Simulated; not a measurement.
**Run report: YIr2Si2, band-structure calculation**

- system: YIr2Si2 (P4/nmm, 10 atoms in the cell)
- method: DFT PBEsol, scalar-relativistic, plane waves, PAW, no spin polarisation

The structure derives from an entry of the Crystallography Open Database. Figures and captions count atoms from 1; the log counts them from 0 in places.

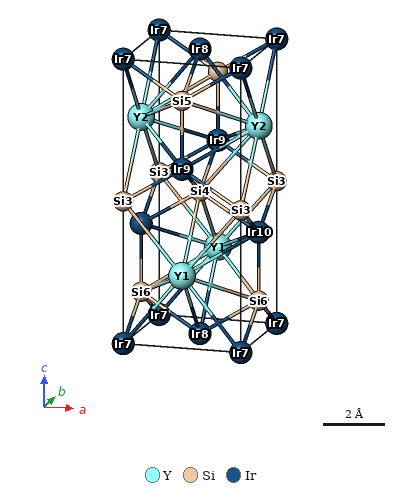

Fig. 1: The structure (ball-and-stick view of the cell of the calculation, seen slightly off an axis; atoms are numbered from 1 in the order of the input).

Key numbers

| quantity | value |
| --- | --- |
| outcome | converged |
| space group (tolerance 0.01 Å) | P4/nmm (129) |
| electrons treated | 106 |
| free energy | −57283.2471 eV |
| Fermi energy | 16.096 eV |
| gap on the k-point mesh | none (metallic) |
| pressure | 0.00 GPa |
| largest force (length of the vector) | 0.001 eV/Å |
| hardware | 2 threads of Arm Neoverse V1, 24 GiB of memory available, shared host |
| wall time | 2.9 min (CPU time 5.8 min) |
| peak memory | 1.3 GiB |

Spin–orbit coupling is left out, which matters for Ir.

The input
```yaml
crystal:
  lattice:
    - [4.0908845219, 0.0, 0.0]
    - [0.0, 4.0908845219, 0.0]
    - [0.0, 0.0, 9.7712164736]
  atoms:
    - { symbol: "Y", position: [0.5, 0.0, 0.2539475324] }
    - { symbol: "Y", position: [0.0, 0.5, 0.7460524676] }
    - { symbol: Si, position: [0.0, 0.0, 0.5] }
    - { symbol: Si, position: [0.5, 0.5, 0.5] }
    - { symbol: Si, position: [0.5, 0.0, 0.8688805543] }
    - { symbol: Si, position: [0.0, 0.5, 0.1311194457] }
    - { symbol: Ir, position: [0.0, 0.0, 0.0] }
    - { symbol: Ir, position: [0.5, 0.5, 0.0] }
    - { symbol: Ir, position: [0.5, 0.0, 0.628466221] }
    - { symbol: Ir, position: [0.0, 0.5, 0.371533779] }
basis:
  ecutwfc: 420
kpoints:
  mp_grid: { grid: [10, 10, 4] }
  band_path:
    path:
      - [[0.0, 0.0, 0.0], [0.0, 0.5, 0.0], [0.5, 0.5, 0.0], [0.0, 0.0, 0.0], [0.0, 0.0, 0.5], [0.0, 0.5, 0.5], [0.5, 0.5, 0.5], [0.0, 0.0, 0.5]]
      - [[0.0, 0.5, 0.0], [0.0, 0.5, 0.5]]
      - [[0.5, 0.5, 0.0], [0.5, 0.5, 0.5]]
    npoints: 14
hamiltonian:
  xc: pbesol
scf:
  occupations: { method: gaussian, width: 0.1 }
  n_extra_bands: 25
output:
  forces: true
  stress: true
  eigenvalues: true
  populations: true
  dos: { projected: true, de: 0.02, nscf_kmesh: { grid: [15, 15, 6] } }
  bader: true
  write_density: true
  write_potential: true
  elf: true
  volumetric_format: npy
```

Launched with:
```bash
dft run input.yaml --threads 2 --pin off --max-ram 5120MiB --backend cpu --events-out ev --progress --plain --runs-dir out
```

The program's output
```
scf.n_extra_bands = 25 over 53 filled bands (N_el = 106.0): the run solves 78 bands
Engine: dft, aarch64-unknown-linux-gnu
Pseudopotentials: kind: paw
Pseudopotential: Y, paw, valence charge 11, recommended cutoff 420 eV (normal), Y.paw
Pseudopotential: Si, paw, valence charge 4, recommended cutoff 420 eV (normal), Si.paw
Pseudopotential: Ir, paw, valence charge 17, recommended cutoff 420 eV (normal), Ir.paw
Functional definition: PBEsol
  exchange = pbesol_x
  correlation = pbesol_c
Crystal: 10 atoms, lattice volume = 163.525 Å³
Basis set: ecut = 420 eV, 3217 PW (Γ), exchange–correlation on 60×60×144 points (8 copies of the dense FFT grid, shifted against one another)
Bands: 78, of which v1, the nominal top of the filled ones, is band 53 counted from 1 (52 counted from 0)
Symmetry: 16 space group operations
Space group: P4/nmm (ITA 129), of the structure as read, at distance tolerance 5.5e-5 Å
k-points: 63 of 400
Non-local potential: Y, projectors of the file, l = 0: 3, l = 1: 2, l = 2: 2, l = 3: 1
Non-local potential: Si, projectors of the file, l = 0: 2, l = 1: 2, l = 2: 2
Non-local potential: Ir, projectors of the file, l = 0: 3, l = 1: 2, l = 2: 2, l = 3: 1
PAW form: soft (Blöchl's): semilocal exchange-correlation on the pseudo side does not see the compensation charge
PAW frozen core: Y, regenerated for the run's functional, and the local potential with it (the file was generated under x = pbe(κ = 0.804, μ = 0.2195149727645171), c = pbe(β = 0.06672455060314922))
PAW frozen core: Si, regenerated for the run's functional, and the local potential with it (the file was generated under x = pbe(κ = 0.804, μ = 0.2195149727645171), c = pbe(β = 0.06672455060314922))
PAW frozen core: Ir, regenerated for the run's functional, and the local potential with it (the file was generated under x = pbe(κ = 0.804, μ = 0.2195149727645171), c = pbe(β = 0.06672455060314922))
PAW one-centre angular grid: Y, 590 points (default); XC on 64 Gauss nodes
PAW one-centre angular grid: Si, 110 points (default); XC on 64 Gauss nodes
PAW one-centre angular grid: Ir, 590 points (default); XC on 64 Gauss nodes
Initial density: superposition of atomic densities (neutral atoms: chi_scale 0, normalization atom), corrected by the library's trained network
Initial wavefunctions: pseudopotential atomic-orbital guess
Functional: x = pbesol(κ = 0.804, μ = 0.12345679012345678), c = pbesol(β = 0.046)
SCF iter   1: F=—  HF=-57283.251316 eV  |F-HF|=—  |Δ(HF+E_count)|=         —  Δρ=4.57e-3  dr2=2.94e-2  ethr=1.77e-3  ⟨swp⟩=5.0  Hψ=18318  notcnv=0  defer=389
preconditioner: auto → Kerker (q_TF=auto, 2.538 Å⁻¹)  [metal: Δε(μ)=0.007 eV  Ē_g=12.149 eV  σ=0.100 eV  W_gap=0.04  n_scr=54 (ndim 8)  ℏωp=24.3 eV  f_vac=0.000  D(μ)=5.13/eV (n_scr^D=38)]
SCF iter   2: F=—  HF=-57283.249695 eV  |F-HF|=—  |Δ(HF+E_count)|=   1.62e-3  Δρ=2.70e-3  dr2=1.24e-2  ethr=2.78e-5  ⟨swp⟩=1.9  Hψ=5955  notcnv=0  defer=479
SCF iter   3: F=—  HF=-57283.247359 eV  |F-HF|=—  |Δ(HF+E_count)|=   2.34e-3  Δρ=3.70e-4  dr2=6.76e-4  ethr=1.17e-5  ⟨swp⟩=2.0  Hψ=5609  notcnv=0  defer=479
SCF iter   4: F=—  HF=-57283.247211 eV  |F-HF|=—  |Δ(HF+E_count)|=   1.47e-4  Δρ=1.38e-4  dr2=1.29e-4  ethr=6.38e-7  ⟨swp⟩=2.0  Hψ=5551  notcnv=0  defer=479
SCF iter   5: F=—  HF=-57283.247196 eV  |F-HF|=—  |Δ(HF+E_count)|=   1.54e-5  Δρ=5.06e-5  dr2=2.38e-5  ethr=1.22e-7  ⟨swp⟩=2.0  Hψ=3985  notcnv=0  defer=479
SCF iter   6: F=—  HF=-57283.247143 eV  |F-HF|=—  |Δ(HF+E_count)|=   5.32e-5  Δρ=1.94e-5  dr2=3.83e-6  ethr=2.25e-8  ⟨swp⟩=1.5  Hψ=3822  notcnv=0  defer=479
SCF iter   7: F=—  HF=-57283.247142 eV  |F-HF|=—  |Δ(HF+E_count)|=   3.87e-7  Δρ=5.10e-6  dr2=1.93e-7  ethr=3.61e-9  ⟨swp⟩=1.9  Hψ=3928  notcnv=0  defer=479
SCF iter   8: F=-57283.247142 eV  HF=-57283.247142 eV  |F-HF|=1.92e-9  |Δ(HF+E_count)|=   2.44e-8  Δρ=9.54e-7  dr2=2.79e-9  ethr=9.43e-11  ⟨swp⟩=13.4  Hψ=32303  notcnv=0
SCF 1 converged in 8 iterations: F = -57283.247142 eV  dr2 = 2.79e-9
  greatest PAW one-centre occupation: 1.000 electrons in one spin orbital (limit 2), on the Ir atom at site 9 (counted from 0), in its partial waves of l = 0
NSCF: frozen V_eff on 129 k-points
NSCF: frozen V_eff on 144 k-points
SCF converged after 8 iterations
Free energy (F): -57283.247142 eV
Harris-Foulkes:  -57283.247142 eV  (|F-HF|=1.92e-9)
Internal energy: -57283.221480 eV  (E = F + TS)
E sigma→0 (E₀):  -57283.234311 eV
Entropy (-TS):   -0.025662 eV (-2.566 meV/atom)
Fermi energy:    16.096288 eV
--- Per-component energies (eV) ---
  E_band       = -883.422988
  E_kinetic    = 3288.532406
  E_local      = -8264.503196  (includes V_loc(G=0)·N_el)
  E_nonlocal   = 507.267933
  E_hartree    = 3222.102720
  E_xc         = -1640.732175
  E_vxc        = -1799.132018  (∫ρ·V_xc dr)
  E_paw        = -43899.008985  (= ΣΔE_a)
  E_vpaw       = -1059.794534  (= ΣTr[D̂ρ^β])
  E_aug_tail   = 0.000274  (compensation charges beyond the density's cutoff)
  E_ewald      = -10498.365386
  E_core_change = 1.484927  (= ΣΔE_core)
  E_smearing   = -0.025662  (= −TS)
  E_closure    = -0.000000  (closes the sum)
  Σ components = -57283.247142   (vs F -57283.247142, Δ=0.00e0)
--- Forces (eV/Å), atoms counted from 1 ---
  atom   1  Y      0.00000000     0.00000000    -0.00121403
  atom   2  Y      0.00000000     0.00000000     0.00121403
  atom   3  Si     0.00000000     0.00000000     0.00000000
  atom   4  Si     0.00000000     0.00000000     0.00000000
  atom   5  Si     0.00000000     0.00000000    -0.00050920
  atom   6  Si     0.00000000     0.00000000     0.00050920
  atom   7  Ir     0.00000000     0.00000000     0.00000000
  atom   8  Ir     0.00000000     0.00000000    -0.00000000
  atom   9  Ir     0.00000000     0.00000000     0.00002699
  atom  10  Ir     0.00000000     0.00000000    -0.00002699
  max |Σ_I F_I| component: 2.06e-17 eV/Å
--- Stress (GPa, compression-positive) ---
        0.014058       0.000000       0.000000
        0.000000       0.014058       0.000000
        0.000000       0.000000      -0.014531
  P = ⅓ Tr σ = 0.0045 GPa (0.045 kbar)
--- Band table (eV; the first three rows and the last of 63) ---
  k-point 0: bands = ["-76.1147", "-76.0963", "-75.7942", "-75.7941", "-33.1667", "-33.1667", "-32.9648", "-32.9648", "-32.8920", "-32.8467", "-32.7846", "-32.7768", "-32.6986", "-32.6986", "-32.6942", "-32.6942", "-26.0765", "-26.0754", "-6.2385", "-6.2142", "-6.0899", "-6.0899", "-6.0887", "-6.0887", "4.3725", "5.4079", "6.8761", "9.0664", "9.3656", "10.0774", "10.6299", "10.6299", "10.6465", "10.8482", "10.9275", "10.9275", "11.2198", "12.8153", "12.8396", "13.1853", "13.1853", "13.2602", "13.2767", "13.2767", "13.5647", "13.9079", "14.4701", "15.2038", "15.4227", "15.4227", "16.0929", "16.0929", "16.8501", "17.0928", "17.8371", "18.1392", "18.1402", "18.1402", "18.6468", "18.8928", "19.4318", "19.4318", "19.7130", "19.7987", "19.8429", "21.2462", "21.4716", "21.5133", "21.5133", "22.0832", "22.3234", "22.4499", "22.4499", "23.1751", "23.1751", "23.7495", "24.1808", "24.1808"]
  k-point 1: bands = ["-76.1147", "-76.0963", "-75.7942", "-75.7941", "-33.1667", "-33.1667", "-32.9648", "-32.9648", "-32.8921", "-32.8466", "-32.7845", "-32.7769", "-32.6986", "-32.6986", "-32.6942", "-32.6942", "-26.0763", "-26.0755", "-6.2350", "-6.2178", "-6.0901", "-6.0901", "-6.0886", "-6.0886", "4.4467", "5.2479", "6.9948", "9.0709", "9.3343", "10.1470", "10.5520", "10.5520", "10.5688", "10.8486", "11.0488", "11.0488", "11.1851", "12.8098", "12.8899", "12.8907", "12.8907", "13.3465", "13.4995", "13.5661", "13.5661", "13.5715", "15.0571", "15.2019", "15.3952", "15.3952", "15.9828", "15.9828", "16.7970", "16.8501", "17.8907", "18.1127", "18.2851", "18.3362", "18.3362", "18.8443", "19.6104", "19.6264", "19.6264", "19.9474", "20.1674", "21.0092", "21.0092", "21.2924", "21.4485", "22.1386", "22.1386", "22.2124", "22.5727", "23.3625", "23.4129", "23.4129", "24.6813", "24.7432"]
  k-point 2: bands = ["-76.1147", "-76.0963", "-75.7942", "-75.7941", "-33.1667", "-33.1667", "-32.9648", "-32.9648", "-32.8920", "-32.8466", "-32.7845", "-32.7769", "-32.6985", "-32.6985", "-32.6942", "-32.6942", "-26.0762", "-26.0757", "-6.2267", "-6.2262", "-6.0901", "-6.0901", "-6.0885", "-6.0885", "4.5532", "5.0680", "7.1031", "9.0755", "9.2967", "10.3001", "10.4122", "10.5001", "10.5001", "10.8490", "11.1491", "11.1491", "11.1519", "12.7373", "12.7373", "12.8045", "13.0265", "13.1681", "13.4355", "13.5782", "13.7118", "13.7118", "15.1996", "15.3760", "15.3760", "15.6064", "15.8680", "15.8680", "16.5791", "16.8501", "17.3438", "18.1765", "18.3316", "18.5721", "18.5721", "18.7706", "19.5505", "19.8396", "19.8396", "20.0092", "20.6166", "20.6166", "20.7205", "21.1925", "21.3225", "21.7391", "21.7391", "22.1612", "23.0263", "23.2466", "23.7216", "23.7216", "23.9934", "24.7801"]
  k-point 62: bands = ["-76.1055", "-76.1055", "-75.7941", "-75.7941", "-33.1924", "-33.1924", "-32.9454", "-32.9454", "-32.8684", "-32.8684", "-32.7797", "-32.7797", "-32.7030", "-32.7030", "-32.6966", "-32.6966", "-26.0676", "-26.0676", "-6.1961", "-6.1961", "-6.1823", "-6.1823", "-6.1786", "-6.1786", "7.2716", "7.2716", "7.5439", "7.5439", "9.3155", "9.3155", "9.4351", "9.4351", "12.1262", "12.1262", "12.3183", "12.3183", "12.3901", "12.3901", "12.9682", "12.9682", "13.1981", "13.1981", "13.2490", "13.2490", "13.5736", "13.5736", "13.6731", "13.6731", "13.9860", "13.9860", "14.4874", "14.4874", "14.9842", "14.9842", "15.1851", "15.1851", "17.3489", "17.3489", "19.6371", "19.6371", "20.3630", "20.3630", "21.4462", "21.4462", "21.6957", "21.6957", "21.8871", "21.8871", "21.9001", "21.9001", "23.3969", "23.3969", "23.4183", "23.4183", "24.3766", "24.3766", "24.4328", "24.4328"]
--- Löwdin populations: 10 sites ---
  site symbol       q [e]
     0      Y     10.6933
     1      Y     10.6933
     2     Si      4.0832
     3     Si      4.0832
     4     Si      4.2081
     5     Si      4.2081
     6     Ir     16.7128
     7     Ir     16.7128
     8     Ir     16.7972
     9     Ir     16.7972
  spilling = 0.009536 (of n_electrons = 106.000000)
--- Bader charges: 10 sites ---
  site symbol  charge [e]  shift [e]
     0      Y      1.7045     0.0000
     1      Y      1.7044     0.0000
     2     Si      1.0870     0.0219
     3     Si      1.0870     0.0219
     4     Si      1.0801     0.0273
     5     Si      1.0801     0.0273
     6     Ir     -1.4410     0.0198
     7     Ir     -1.4410     0.0198
     8     Ir     -2.4305     0.0294
     9     Ir     -2.4305     0.0294
  estimated error of the sums over rays = 8.5e-4 e
```

File bader_charges.tsv
```
# site	symbol	x_ang	y_ang	z_ang	partial_charge_e	electrons	volume_ang3	relative_density_drop	shared_charge_e	partial_wave_shift_e
# quadrature_error_electrons = 8.5e-4
0	Y	2.0454	0.0000	2.4814	1.70445	37.29555	14.48	-	1.70445	0.00000
1	Y	0.0000	2.0454	7.2898	1.70444	37.29556	14.48	-	1.70444	0.00000
2	Si	0.0000	0.0000	4.8856	1.08701	12.91299	10.45	-	1.08701	0.02190
3	Si	2.0454	2.0454	4.8856	1.08699	12.91301	10.45	-	1.08699	0.02190
4	Si	2.0454	0.0000	8.4900	1.08007	12.91993	10.33	-	1.08007	0.02733
5	Si	0.0000	2.0454	1.2812	1.08007	12.91993	10.33	-	1.08007	0.02733
6	Ir	0.0000	0.0000	0.0000	-1.44097	78.44097	21.40	-	-1.44097	0.01979
7	Ir	2.0454	2.0454	0.0000	-1.44098	78.44098	21.40	-	-1.44098	0.01979
8	Ir	2.0454	0.0000	6.1409	-2.43054	79.43054	25.10	-	-2.43054	0.02943
9	Ir	0.0000	2.0454	3.6303	-2.43054	79.43054	25.10	-	-2.43054	0.02943
```

File populations.tsv
```
# site	symbol	l	j	q
# orbitals = lowdin
# n_electrons = 106.000000
# spilling = 0.009536
0	Y	0_4S	-	1.973378
0	Y	0_5S	-	0.512806
0	Y	1_4P	-	5.987651
0	Y	2_4D	-	2.219497
1	Y	0_4S	-	1.973378
1	Y	0_5S	-	0.512806
1	Y	1_4P	-	5.987651
1	Y	2_4D	-	2.219497
2	Si	0_3S	-	1.239359
2	Si	1_3P	-	2.843825
3	Si	0_3S	-	1.239359
3	Si	1_3P	-	2.843825
4	Si	0_3S	-	1.269539
4	Si	1_3P	-	2.938585
5	Si	0_3S	-	1.269539
5	Si	1_3P	-	2.938585
6	Ir	0_5S	-	1.970289
6	Ir	0_6S	-	0.669125
6	Ir	1_5P	-	5.983508
6	Ir	2_5D	-	8.089836
7	Ir	0_5S	-	1.970289
7	Ir	0_6S	-	0.669125
7	Ir	1_5P	-	5.983508
7	Ir	2_5D	-	8.089836
8	Ir	0_5S	-	1.964010
8	Ir	0_6S	-	0.714035
8	Ir	1_5P	-	5.980684
8	Ir	2_5D	-	8.138466
9	Ir	0_5S	-	1.964010
9	Ir	0_6S	-	0.714035
9	Ir	1_5P	-	5.980684
9	Ir	2_5D	-	8.138466
```

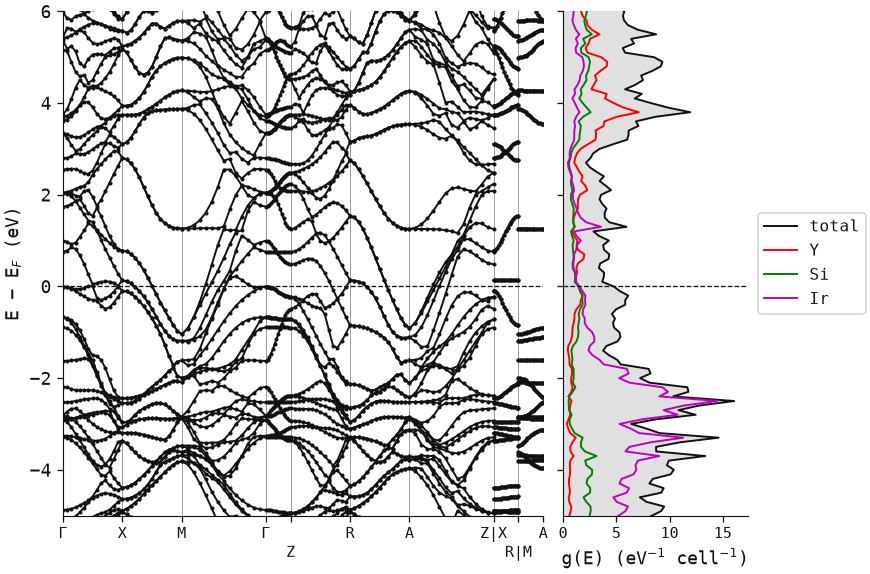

Fig. 2: Band structure along Γ–X–M–Γ–Z–R–A–Z|X–R|M–A and density of states (projected on Löwdin-orthogonalised atomic shells), with energies from the Fermi level. Bands cross the Fermi level: a metal at this level of theory.

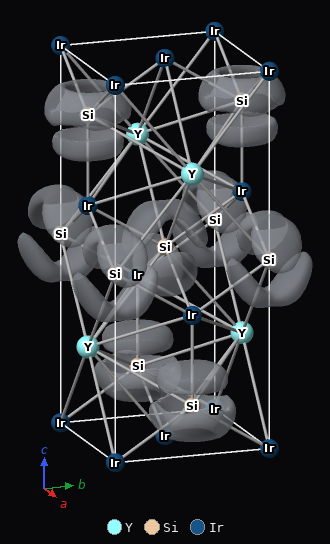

Fig. 3: Isosurface of the ELF at 0.6 (grey), seen slightly off an axis. Only the valence region is drawn (cores and ρ < 0.01 e/Å³ removed). Sticks mark near contacts. The outline is the cell set on symmetry axes. Along the contacts the grid gives the following. Si–Ir (2.35 Å): the ELF is about 0.50 at the midpoint. Y–Ir (3.11 Å): the ELF is about 0.35 at the midpoint (no localised pair between them). In a PAW calculation such maps are meaningful between the atoms, not at the nuclei.

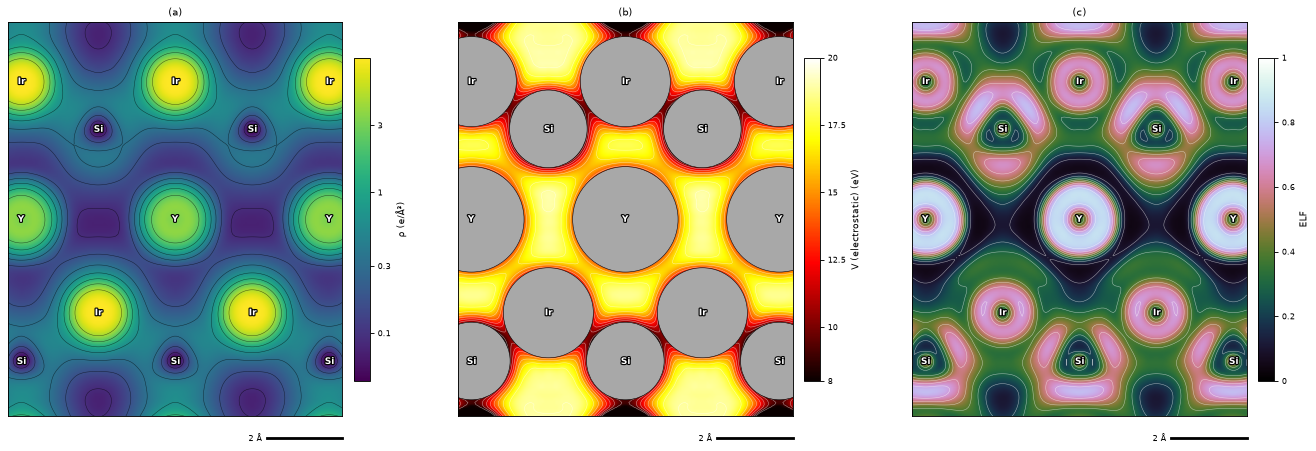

Fig. 4: (a) valence charge density (pseudo); (b) electrostatic potential energy of an electron; (c) ELF on the (010) plane of the conventional cell. Grey discs, where drawn, cover atomic cores. Y–Si (3.16 Å): the density is about 0.14 e/Å³ at the midpoint; the ELF peaks at about 0.55 in the valence shell of Si, 1.0 Å from its nucleus, and drops to about 0.05 between the two atoms; no shared pair; the contact is polar. Si–Ir (2.40 Å): ρ is about 0.64 e/Å³ halfway; the ELF is about 0.50 at the midpoint. Y–Ir (3.22 Å): ρ is about 0.17 e/Å³ halfway; the ELF is about 0.25 at the midpoint (no localised pair between them). Away from the nuclei the density in this plane falls to 0.07 e/Å³ at its lowest. The strong features right at Y and Ir lie inside the PAW spheres (semicore, d or f shells) and say nothing about bonding. Outside the cores the potential energy rises away from the atoms and is highest about 1.8 Å from the nearest atoms; outside the discs it spans about 10 eV, and its zero is arbitrary.

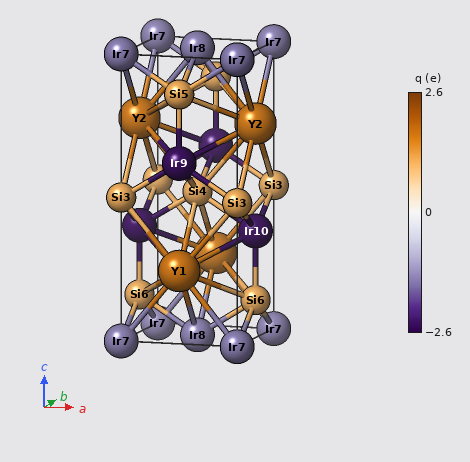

Fig. 5: Bader charges, as the colour of each atom (ball-and-stick view of the cell of the calculation, seen slightly off an axis; atoms are numbered from 1 in the order of the input). By element: Y +1.70, Si +1.08 to +1.09 and Ir −2.43 to −1.44 e.
